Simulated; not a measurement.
**A series of single points on ZnNi**

System: ZnNi (P4/mmm, 2 atoms in the cell).
Method: DFT PBE, scalar-relativistic, plane waves, PAW, no spin polarisation.

The 5 runs differ only in the geometry, by a strain of the cell at fixed fractional positions. Against run 3, the strain is εzz = η. The structure derives from an entry of the Crystallography Open Database.

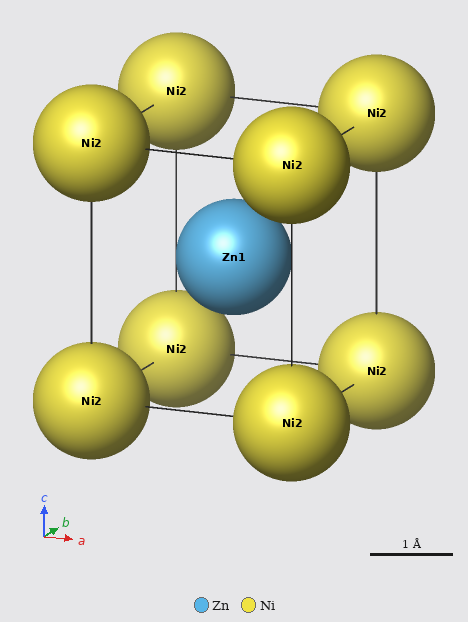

Figure 1. The structure of run 3 (spheres-only view of the cell of the calculation, seen slightly off an axis; atoms are numbered from 1 in the order of the input).

**Input of run 3**
```yaml
crystal:
  lattice:
    - [2.67274183, 0.0, 0.0]
    - [0.0, 2.67274183, 0.0]
    - [0.0, 0.0, 3.2795750529]
  atoms:
    - { symbol: Zn, position: [0.5, 0.5, 0.5] }
    - { symbol: Ni, position: [0.0, 0.0, 0.0] }
basis:
  ecutwfc: 420
kpoints:
  mp_grid: { grid: [22, 22, 18] }
hamiltonian:
  xc: pbe
scf:
  occupations: { method: gaussian, width: 0.15 }
output:
  forces: true
  stress: true
  eigenvalues: true
```

Command:
```bash
dft run input.yaml --threads 2 --pin off --max-ram 5120MiB --backend cpu --events-out ev --progress --plain --runs-dir out
```

Lattice vectors (Å) and fractional positions of run 3:
```
   2.672742    0.000000    0.000000
   0.000000    2.672742    0.000000
   0.000000    0.000000    3.279575
Zn  0.500000  0.500000  0.500000
Ni  0.000000  0.000000  0.000000
```

Run 4 differs from it as follows:
```diff
-    - [0.0, 0.0, 3.2795750529]
+    - [0.0, 0.0, 3.3287686787]
```

**Results, with one run withheld**

```csv
run,strain parameter η (%),"free energy per atom, from the lowest run given (meV)",pressure (GPa)
1,−3.0000,20.15,10.41
2,−1.5000,10.06,7.51
3,0.0000,3.50,4.85
4,1.5000,?,?
5,3.0000,0.00,0.19
```

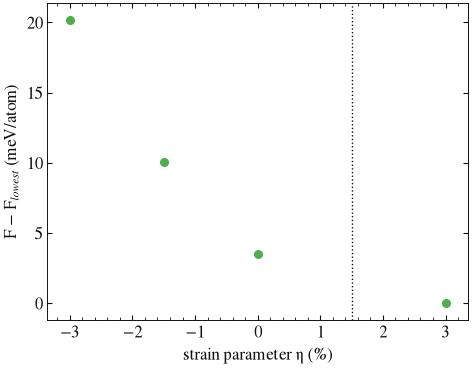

Figure 2. Free energy per atom of the runs given; the dotted line marks run 4.

What should run 4 give?

A quadratic polynomial in the coordinate, fitted to the 4 runs given, misses them by at most 0.07 meV per atom. With x = η + 0.3750, it reads F = 4.8077 − 3.904 x + 0.73545 x² (meV per atom). At run 4 it gives 0.07 meV per atom, and the run itself gives 0.23. The fit has its minimum at η = 2.2792 %.

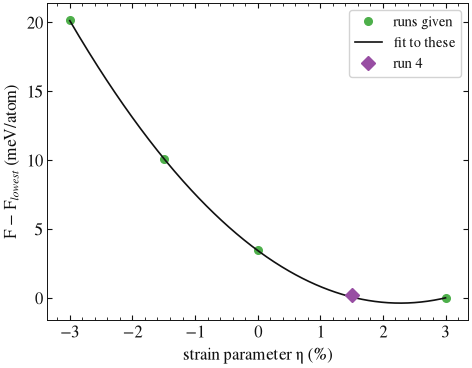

Figure 3. The fit and the withheld run.

**Output, shortened to warnings, some set-up lines, iterations and results (run 4)**
```
Basis set: ecut = 420 eV, 463 PW (Γ), exchange–correlation on 36×36×48 points (8 copies of the dense FFT grid, shifted against one another)
Symmetry: 16 space group operations
k-points: 780 of 8712
Initial density: superposition of atomic densities (neutral atoms: chi_scale 0, normalization atom), corrected by the library's trained network
[...]
SCF iter   1: F=—  HF=-9159.252458 eV  |F-HF|=—  |Δ(HF+E_count)|=         —  Δρ=2.07e-3  dr2=4.75e-4  ethr=1.77e-3  ⟨swp⟩=4.9  Hψ=64036  notcnv=0
SCF iter   2: F=—  HF=-9159.253066 eV  |F-HF|=—  |Δ(HF+E_count)|=   6.08e-4  Δρ=1.55e-3  dr2=3.72e-4  ethr=1.58e-6  ⟨swp⟩=2.4  Hψ=31817  notcnv=0
SCF iter   3: F=—  HF=-9159.253078 eV  |F-HF|=—  |Δ(HF+E_count)|=   1.24e-5  Δρ=7.49e-4  dr2=1.02e-4  ethr=1.24e-6  ⟨swp⟩=2.1  Hψ=18536  notcnv=0
SCF iter   4: F=—  HF=-9159.253057 eV  |F-HF|=—  |Δ(HF+E_count)|=   2.14e-5  Δρ=1.51e-4  dr2=2.86e-6  ethr=3.41e-7  ⟨swp⟩=2.0  Hψ=19092  notcnv=0
SCF iter   5: F=—  HF=-9159.253028 eV  |F-HF|=—  |Δ(HF+E_count)|=   2.91e-5  Δρ=4.96e-5  dr2=3.54e-7  ethr=9.54e-9  ⟨swp⟩=2.0  Hψ=20401  notcnv=0
SCF iter   6: F=-9159.253028 eV  HF=-9159.253028 eV  |F-HF|=6.67e-8  |Δ(HF+E_count)|=   6.50e-8  Δρ=1.74e-5  dr2=6.53e-8  ethr=3.33e-10  ⟨swp⟩=6.1  Hψ=72012  notcnv=0
SCF 1 converged in 6 iterations: F = -9159.253028 eV  dr2 = 6.53e-8
SCF converged after 6 iterations
Free energy (F): -9159.253028 eV
Harris-Foulkes:  -9159.253028 eV  (|F-HF|=6.67e-8)
Internal energy: -9159.246073 eV  (E = F + TS)
E sigma→0 (E₀):  -9159.249551 eV
Entropy (-TS):   -0.006955 eV (-3.477 meV/atom)
Fermi energy:    15.264821 eV
--- Per-component energies (eV) ---
  E_band       = -226.013998
  E_kinetic    = 416.702961
  E_local      = -5108.531247  (includes V_loc(G=0)·N_el)
  E_nonlocal   = 1249.580378
  E_hartree    = 2151.272159
  E_xc         = -223.407268
  E_vxc        = -163.185474  (∫ρ·V_xc dr)
  E_paw        = -3457.778963  (= ΣΔE_a)
  E_vpaw       = -923.138507  (= ΣTr[D̂ρ^β])
  E_aug_tail   = 0.000233  (compensation charges beyond the density's cutoff)
  E_ewald      = -4187.084327
  E_smearing   = -0.006955  (= −TS)
  E_closure    = -0.000000  (closes the sum)
  Σ components = -9159.253028   (vs F -9159.253028, Δ=0.00e0)
--- Forces (eV/Å), atoms counted from 1 ---
  atom   1  Zn     0.00000000    -0.00000000    -0.00000000
  atom   2  Ni    -0.00000000     0.00000000     0.00000000
  max |Σ_I F_I| component: 5.40e-29 eV/Å
--- Stress (GPa, compression-positive) ---
        2.840570      -0.000000      -0.000000
       -0.000000       2.840570      -0.000000
       -0.000000      -0.000000       1.551699
  P = ⅓ Tr σ = 2.4109 GPa (24.109 kbar)
```

Notes: The run has no spin polarisation, so a magnetic state may lie lower.

Run times: 5 timed runs behind this (PBE single point; inputs of 2 atoms) took 16 to 17 s of wall time each (median 16 s), on 2 threads of Arm Neoverse N1. The hosts were shared, so the times are rough. The program was a development build.
